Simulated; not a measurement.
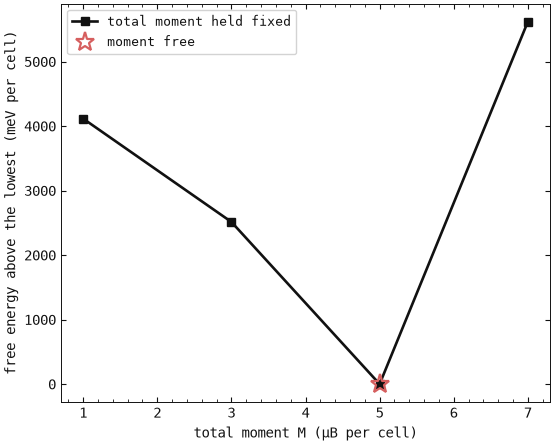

Fixed-spin-moment scan.
- system: MnS (Fm-3m, 2 atoms in the cell)
- method: unnamed code, DFT, PBE+U, PAW, plane waves, scalar-relativistic; cutoff 420 eV, 7×7×7 k-mesh, Fermi–Dirac smearing of 0.05 eV, collinear spins, U = 3.9 eV on Mn d

Which total moment is preferred in this cell?

Among the held moments the energy is lowest at M = 5 μB. The best free run ends at M = 5.0 μB, at or below every held value. Antiparallel orders weren't tried, and these are the states found from these starts; lower ones may exist.

Time and hardware: 6 timed runs behind this (inputs of 2 atoms) took 0.85 to 1 s of wall time each (median 0.92 s), on 2 threads (processor not recorded). The program was a development build.
